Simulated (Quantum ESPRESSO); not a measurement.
## Run report: BN, band-structure run (part 1 of 2)

System: BN (P6₃/mmc, 4 atoms in the cell).
Method: Kohn-Sham DFT of a periodic cell, PBEsol, PseudoDojo 0.4.1 SR PBEsol standard, no spin polarisation (Quantum ESPRESSO 7.5).

The structure derives from an entry of the Crystallography Open Database.

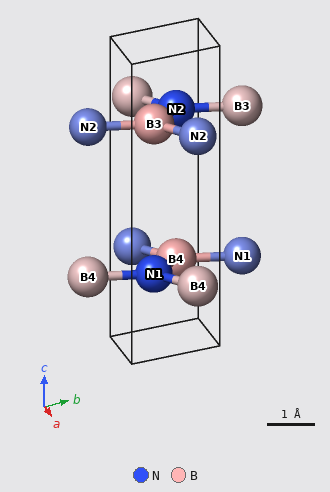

Figure 1. The structure as given in the input (ball-and-stick view of the cell of the calculation, seen slightly off an axis; neighbours outside the cell are drawn fainter; atoms are numbered from 1 in the order of the input). Near neighbours in the crystal (not all of them lie inside the picture): N has 3 B at 1.44 Å; B has 3 N at 1.44 Å.

### Results in brief

- outcome: converged
- space group (tolerance 0.01 Å): P6₃/mmc (194)
- electrons treated: 16
- free energy: −727.6154 eV
- Fermi energy of the self-consistent step: 7.968 eV
- gap on the k-point mesh: 4.21 eV
- gap on the band path: 4.16 eV
- pressure: 2.54 GPa
- largest force (length of the vector): under 0.001 eV/Å
- hardware: 1 thread of Arm Neoverse V2, 24 GiB of memory available, shared host
- wall time: 57 s
- peak memory: 0.1 GiB

### Input file
```
&CONTROL
  calculation = 'scf'
  prefix = 'pwscf'
  outdir = './tmp'
  pseudo_dir = './pseudo'
  tprnfor = .true.
  tstress = .true.
  disk_io = 'low'
/
&SYSTEM
  ibrav = 0
  nat = 4
  ntyp = 2
  ecutwfc = 84
  nbnd = 14
  occupations = 'smearing'
  smearing = 'fd'
  degauss = 0.00367493
/
&ELECTRONS
  conv_thr = 8d-10
  electron_maxstep = 120
  mixing_beta = 0.5
/
ATOMIC_SPECIES
N     14.0070 N.upf
B     10.8100 B.upf
CELL_PARAMETERS angstrom
   2.4982400000    0.0000000000    0.0000000000
  -1.2491200000    2.1635393048    0.0000000000
   0.0000000000    0.0000000000    6.6357000000
ATOMIC_POSITIONS crystal
N      0.6666666667    0.3333333333    0.2500000000
N      0.3333333333    0.6666666667    0.7500000000
B      0.6666666667    0.3333333333    0.7500000000
B      0.3333333333    0.6666666667    0.2500000000
K_POINTS automatic
12 12 4 0 0 0
```

### File pp_density.in
```
&INPUTPP
  prefix = 'pwscf'
  outdir = './tmp'
  filplot = 'density.dat'
  plot_num = 0
/
&PLOT
  nfile = 1
  filepp(1) = 'density.dat'
  iflag = 3
  output_format = 6
  fileout = 'density.cube'
/
```

### File pp_potential.in
```
&INPUTPP
  prefix = 'pwscf'
  outdir = './tmp'
  filplot = 'potential.dat'
  plot_num = 11
/
&PLOT
  nfile = 1
  filepp(1) = 'potential.dat'
  iflag = 3
  output_format = 6
  fileout = 'potential.cube'
/
```

### File pp_elf.in
```
&INPUTPP
  prefix = 'pwscf'
  outdir = './tmp'
  filplot = 'elf.dat'
  plot_num = 8
/
&PLOT
  nfile = 1
  filepp(1) = 'elf.dat'
  iflag = 3
  output_format = 6
  fileout = 'elf.cube'
/
```

### File bands.in
```
&CONTROL
  calculation = 'bands'
  prefix = 'pwscf'
  outdir = './tmp'
  pseudo_dir = './pseudo'
  disk_io = 'low'
  verbosity = 'high'
/
&SYSTEM
  ibrav = 0
  nat = 4
  ntyp = 2
  ecutwfc = 84
  nbnd = 14
  occupations = 'smearing'
  smearing = 'fd'
  degauss = 0.00367493
/
&ELECTRONS
  conv_thr = 1d-08
  electron_maxstep = 120
  mixing_beta = 0.5
  diago_full_acc = .true.
/
ATOMIC_SPECIES
N     14.0070 N.upf
B     10.8100 B.upf
CELL_PARAMETERS angstrom
   2.4982400000    0.0000000000    0.0000000000
  -1.2491200000    2.1635393048    0.0000000000
   0.0000000000    0.0000000000    6.6357000000
ATOMIC_POSITIONS crystal
N      0.6666666667    0.3333333333    0.2500000000
N      0.3333333333    0.6666666667    0.7500000000
B      0.6666666667    0.3333333333    0.7500000000
B      0.3333333333    0.6666666667    0.2500000000
K_POINTS crystal
60
 0.0000000000  0.0000000000  0.0000000000 1
 0.0625000000  0.0000000000  0.0000000000 1
 0.1250000000  0.0000000000  0.0000000000 1
 0.1875000000  0.0000000000  0.0000000000 1
 0.2500000000  0.0000000000  0.0000000000 1
 0.3125000000  0.0000000000  0.0000000000 1
 0.3750000000  0.0000000000  0.0000000000 1
 0.4375000000  0.0000000000  0.0000000000 1
 0.5000000000  0.0000000000  0.0000000000 1
 0.4666666667  0.0666666667  0.0000000000 1
 0.4333333333  0.1333333333  0.0000000000 1
 0.4000000000  0.2000000000  0.0000000000 1
 0.3666666667  0.2666666667  0.0000000000 1
 0.3333333333  0.3333333333  0.0000000000 1
 0.3000000000  0.3000000000  0.0000000000 1
 0.2666666667  0.2666666667  0.0000000000 1
 0.2333333333  0.2333333333  0.0000000000 1
 0.2000000000  0.2000000000  0.0000000000 1
 0.1666666667  0.1666666667  0.0000000000 1
 0.1333333333  0.1333333333  0.0000000000 1
 0.1000000000  0.1000000000  0.0000000000 1
 0.0666666667  0.0666666667  0.0000000000 1
 0.0333333333  0.0333333333  0.0000000000 1
 0.0000000000  0.0000000000  0.0000000000 1
 0.0000000000  0.0000000000  0.2500000000 1
 0.0000000000  0.0000000000  0.5000000000 1
 0.0555555556  0.0000000000  0.5000000000 1
 0.1111111111  0.0000000000  0.5000000000 1
 0.1666666667  0.0000000000  0.5000000000 1
 0.2222222222  0.0000000000  0.5000000000 1
 0.2777777778  0.0000000000  0.5000000000 1
 0.3333333333  0.0000000000  0.5000000000 1
 0.3888888889  0.0000000000  0.5000000000 1
 0.4444444444  0.0000000000  0.5000000000 1
 0.5000000000  0.0000000000  0.5000000000 1
 0.4666666667  0.0666666667  0.5000000000 1
 0.4333333333  0.1333333333  0.5000000000 1
 0.4000000000  0.2000000000  0.5000000000 1
 0.3666666667  0.2666666667  0.5000000000 1
 0.3333333333  0.3333333333  0.5000000000 1
 0.3055555556  0.3055555556  0.5000000000 1
 0.2777777778  0.2777777778  0.5000000000 1
 0.2500000000  0.2500000000  0.5000000000 1
 0.2222222222  0.2222222222  0.5000000000 1
 0.1944444444  0.1944444444  0.5000000000 1
 0.1666666667  0.1666666667  0.5000000000 1
 0.1388888889  0.1388888889  0.5000000000 1
 0.1111111111  0.1111111111  0.5000000000 1
 0.0833333333  0.0833333333  0.5000000000 1
 0.0555555556  0.0555555556  0.5000000000 1
 0.0277777778  0.0277777778  0.5000000000 1
 0.0000000000  0.0000000000  0.5000000000 1
 0.5000000000  0.0000000000  0.5000000000 1
 0.5000000000  0.0000000000  0.3333333333 1
 0.5000000000  0.0000000000  0.1666666667 1
 0.5000000000  0.0000000000  0.0000000000 1
 0.3333333333  0.3333333333  0.0000000000 1
 0.3333333333  0.3333333333  0.1666666667 1
 0.3333333333  0.3333333333  0.3333333333 1
 0.3333333333  0.3333333333  0.5000000000 1
```

Command:
```bash
OMP_NUM_THREADS=1 pw.x -in pw.in > pw.out
OMP_NUM_THREADS=1 pp.x -in pp_density.in > pp_density.out
OMP_NUM_THREADS=1 pp.x -in pp_potential.in > pp_potential.out
OMP_NUM_THREADS=1 pp.x -in pp_elf.in > pp_elf.out
OMP_NUM_THREADS=1 pw.x -in bands.in > bands.out
```

### The program's output
```
This program is part of the open-source Quantum ESPRESSO suite
     for quantum simulation of materials; please cite
         "P. Giannozzi et al., J. Phys.:Condens. Matter 21 395502 (2009);
         "P. Giannozzi et al., J. Phys.:Condens. Matter 29 465901 (2017);
         "P. Giannozzi et al., J. Chem. Phys. 152 154105 (2020);
          URL
     in publications or presentations arising from this work. More details at

     Message from routine setup:
     using ibrav=0 with symmetry is DISCOURAGED, use correct ibrav instead

     G-vector sticks info
     --------------------
     sticks:   dense  smooth     PW     G-vecs:    dense   smooth      PW
     Sum         511     511    163                25183    25183    4199

     Using Slab Decomposition

     bravais-lattice index     =            0
     lattice parameter (alat)  =       4.7210  a.u.
     unit-cell volume          =     242.0373 (a.u.)^3
     number of atoms/cell      =            4
     number of atomic types    =            2
     number of electrons       =        16.00
     number of Kohn-Sham states=           14
     kinetic-energy cutoff     =      84.0000  Ry
     charge density cutoff     =     336.0000  Ry
     scf convergence threshold =      8.0E-10
     mixing beta               =       0.5000
     number of iterations used =            8  plain     mixing
     Exchange-correlation= PBESOL
                           (   1   4  10   8   0   0   0)

     celldm(1)=   4.720989  celldm(2)=   0.000000  celldm(3)=   0.000000
     celldm(4)=   0.000000  celldm(5)=   0.000000  celldm(6)=   0.000000

     crystal axes: (cart. coord. in units of alat)
               a(1) = (   1.000000   0.000000   0.000000 )
               a(2) = (  -0.500000   0.866025   0.000000 )
               a(3) = (   0.000000   0.000000   2.656150 )

     reciprocal axes: (cart. coord. in units 2 pi/alat)
               b(1) = (  1.000000  0.577350 -0.000000 )
               b(2) = (  0.000000  1.154701  0.000000 )
               b(3) = (  0.000000 -0.000000  0.376485 )

     PseudoPot. # 1 for N  read from file:
     N.upf
     Pseudo is Norm-conserving + core correction, Zval =  5.0
     Generated using ONCVPSP code by D. R. Hamann
     Using radial grid of 1058 points,  4 beta functions with:
                l(1) =   0
                l(2) =   0
                l(3) =   1
                l(4) =   1

     PseudoPot. # 2 for B  read from file:
     B.upf
     Pseudo is Norm-conserving + core correction, Zval =  3.0
     Generated using ONCVPSP code by D. R. Hamann
     Using radial grid of 1534 points,  4 beta functions with:
                l(1) =   0
                l(2) =   0
                l(3) =   1
                l(4) =   1

     atomic species   valence    mass     pseudopotential
     N                 5.00    14.00700     N ( 1.00)
     B                 3.00    10.81000     B ( 1.00)

     24 Sym. Ops., with inversion, found (12 have fractional translation)

   Cartesian axes

     site n.     atom                  positions (alat units)
         1        N      tau(   1) = (   0.5000000   0.2886751   0.6640375  )
         2        N      tau(   2) = (  -0.0000000   0.5773503   1.9921124  )
         3        B      tau(   3) = (   0.5000000   0.2886751   1.9921124  )
         4        B      tau(   4) = (  -0.0000000   0.5773503   0.6640375  )

     number of k points=    57  Fermi-Dirac smearing, width (Ry)=  0.0037
                       cart. coord. in units 2pi/alat
        k(    1) = (   0.0000000   0.0000000   0.0000000), wk =   0.0034722
        k(    2) = (   0.0000000   0.0000000   0.0941212), wk =   0.0069444
        k(    3) = (   0.0000000   0.0000000  -0.1882424), wk =   0.0034722
        k(    4) = (   0.0000000   0.0962250   0.0000000), wk =   0.0208333
        k(    5) = (   0.0000000   0.0962250   0.0941212), wk =   0.0416667
        k(    6) = (   0.0000000   0.0962250  -0.1882424), wk =   0.0208333
        k(    7) = (   0.0000000   0.1924501   0.0000000), wk =   0.0208333
        k(    8) = (   0.0000000   0.1924501   0.0941212), wk =   0.0416667
        k(    9) = (   0.0000000   0.1924501  -0.1882424), wk =   0.0208333
        k(   10) = (   0.0000000   0.2886751   0.0000000), wk =   0.0208333
        k(   11) = (   0.0000000   0.2886751   0.0941212), wk =   0.0416667
        k(   12) = (   0.0000000   0.2886751  -0.1882424), wk =   0.0208333
        k(   13) = (   0.0000000   0.3849002   0.0000000), wk =   0.0208333
        k(   14) = (   0.0000000   0.3849002   0.0941212), wk =   0.0416667
        k(   15) = (   0.0000000   0.3849002  -0.1882424), wk =   0.0208333
        k(   16) = (   0.0000000   0.4811252   0.0000000), wk =   0.0208333
        k(   17) = (   0.0000000   0.4811252   0.0941212), wk =   0.0416667
        k(   18) = (   0.0000000   0.4811252  -0.1882424), wk =   0.0208333
        k(   19) = (   0.0000000  -0.5773503   0.0000000), wk =   0.0104167
        k(   20) = (   0.0000000  -0.5773503   0.0941212), wk =   0.0208333
        k(   21) = (   0.0000000  -0.5773503  -0.1882424), wk =   0.0104167
        k(   22) = (   0.0833333   0.1443376   0.0000000), wk =   0.0208333
        k(   23) = (   0.0833333   0.1443376   0.0941212), wk =   0.0416667
        k(   24) = (   0.0833333   0.1443376  -0.1882424), wk =   0.0208333
        k(   25) = (   0.0833333   0.2405626   0.0000000), wk =   0.0416667
        k(   26) = (   0.0833333   0.2405626   0.0941212), wk =   0.0833333
        k(   27) = (   0.0833333   0.2405626  -0.1882424), wk =   0.0416667
        k(   28) = (   0.0833333   0.3367877   0.0000000), wk =   0.0416667
        k(   29) = (   0.0833333   0.3367877   0.0941212), wk =   0.0833333
        k(   30) = (   0.0833333   0.3367877  -0.1882424), wk =   0.0416667
        k(   31) = (   0.0833333   0.4330127   0.0000000), wk =   0.0416667
        k(   32) = (   0.0833333   0.4330127   0.0941212), wk =   0.0833333
        k(   33) = (   0.0833333   0.4330127  -0.1882424), wk =   0.0416667
        k(   34) = (   0.0833333   0.5292377   0.0000000), wk =   0.0416667
        k(   35) = (   0.0833333   0.5292377   0.0941212), wk =   0.0833333
        k(   36) = (   0.0833333   0.5292377  -0.1882424), wk =   0.0416667
        k(   37) = (   0.1666667   0.2886751   0.0000000), wk =   0.0208333
        k(   38) = (   0.1666667   0.2886751   0.0941212), wk =   0.0416667
        k(   39) = (   0.1666667   0.2886751  -0.1882424), wk =   0.0208333
        k(   40) = (   0.1666667   0.3849002   0.0000000), wk =   0.0416667
        k(   41) = (   0.1666667   0.3849002   0.0941212), wk =   0.0833333
        k(   42) = (   0.1666667   0.3849002  -0.1882424), wk =   0.0416667
        k(   43) = (   0.1666667   0.4811252   0.0000000), wk =   0.0416667
        k(   44) = (   0.1666667   0.4811252   0.0941212), wk =   0.0833333
        k(   45) = (   0.1666667   0.4811252  -0.1882424), wk =   0.0416667
        k(   46) = (   0.1666667   0.5773503   0.0000000), wk =   0.0208333
        k(   47) = (   0.1666667   0.5773503   0.0941212), wk =   0.0416667
        k(   48) = (   0.1666667   0.5773503  -0.1882424), wk =   0.0208333
        k(   49) = (   0.2500000   0.4330127   0.0000000), wk =   0.0208333
        k(   50) = (   0.2500000   0.4330127   0.0941212), wk =   0.0416667
        k(   51) = (   0.2500000   0.4330127  -0.1882424), wk =   0.0208333
        k(   52) = (   0.2500000   0.5292377   0.0000000), wk =   0.0416667
        k(   53) = (   0.2500000   0.5292377   0.0941212), wk =   0.0833333
        k(   54) = (   0.2500000   0.5292377  -0.1882424), wk =   0.0416667
        k(   55) = (   0.3333333   0.5773503   0.0000000), wk =   0.0069444
        k(   56) = (   0.3333333   0.5773503   0.0941212), wk =   0.0138889
        k(   57) = (   0.3333333   0.5773503  -0.1882424), wk =   0.0069444

     Dense  grid:    25183 G-vectors     FFT dimensions: (  27,  27,  80)

     Initial potential from superposition of free atoms

     starting charge      15.9995, renormalised to      16.0000
     Starting wfcs are   16 randomized atomic wfcs

     Self-consistent Calculation

     iteration #  1     ecut=    84.00 Ry     beta= 0.50
     Davidson diagonalization with overlap
     ethr =  1.00E-02,  avg # of iterations =  5.9

     total energy              =     -53.32709660 Ry
     estimated scf accuracy    <       0.73289308 Ry

     iteration #  2     ecut=    84.00 Ry     beta= 0.50
     Davidson diagonalization with overlap
     ethr =  4.58E-03,  avg # of iterations =  2.1

     total energy              =     -53.47322508 Ry
     estimated scf accuracy    <       0.06395276 Ry

     iteration #  3     ecut=    84.00 Ry     beta= 0.50
     Davidson diagonalization with overlap
     ethr =  4.00E-04,  avg # of iterations =  3.1

     total energy              =     -53.47753812 Ry
     estimated scf accuracy    <       0.00859986 Ry

     iteration #  4     ecut=    84.00 Ry     beta= 0.50
     Davidson diagonalization with overlap
     ethr =  5.37E-05,  avg # of iterations =  4.2

     total energy              =     -53.47849547 Ry
     estimated scf accuracy    <       0.00095002 Ry

     iteration #  5     ecut=    84.00 Ry     beta= 0.50
     Davidson diagonalization with overlap
     ethr =  5.94E-06,  avg # of iterations =  4.3

     total energy              =     -53.47872390 Ry
     estimated scf accuracy    <       0.00011790 Ry

     iteration #  6     ecut=    84.00 Ry     beta= 0.50
     Davidson diagonalization with overlap
     ethr =  7.37E-07,  avg # of iterations =  2.0

     total energy              =     -53.47874111 Ry
     estimated scf accuracy    <       0.00000104 Ry

     iteration #  7     ecut=    84.00 Ry     beta= 0.50
     Davidson diagonalization with overlap
     ethr =  6.47E-09,  avg # of iterations =  3.8

     total energy              =     -53.47874212 Ry
     estimated scf accuracy    <       0.00000016 Ry

     iteration #  8     ecut=    84.00 Ry     beta= 0.50
     Davidson diagonalization with overlap
     ethr =  1.03E-09,  avg # of iterations =  1.6

     total energy              =     -53.47874213 Ry
     estimated scf accuracy    <       0.00000001 Ry

     iteration #  9     ecut=    84.00 Ry     beta= 0.50
     Davidson diagonalization with overlap
     ethr =  6.70E-11,  avg # of iterations =  2.9

     End of self-consistent calculation

          k = 0.0000 0.0000 0.0000 (  3097 PWs)   bands (ev):

   -13.0896 -12.7845  -1.6270   0.5503   3.4015   3.4015   3.4388   3.4388
     9.7875  14.8931  16.3722  16.3723  16.4993  16.4995

          k = 0.0000 0.0000 0.0941 (  3109 PWs)   bands (ev):

   -13.0474 -12.8318  -1.3625   0.1542   3.4069   3.4069   3.4333   3.4333
    10.4999  14.0048  16.3904  16.3904  16.4802  16.4803
```
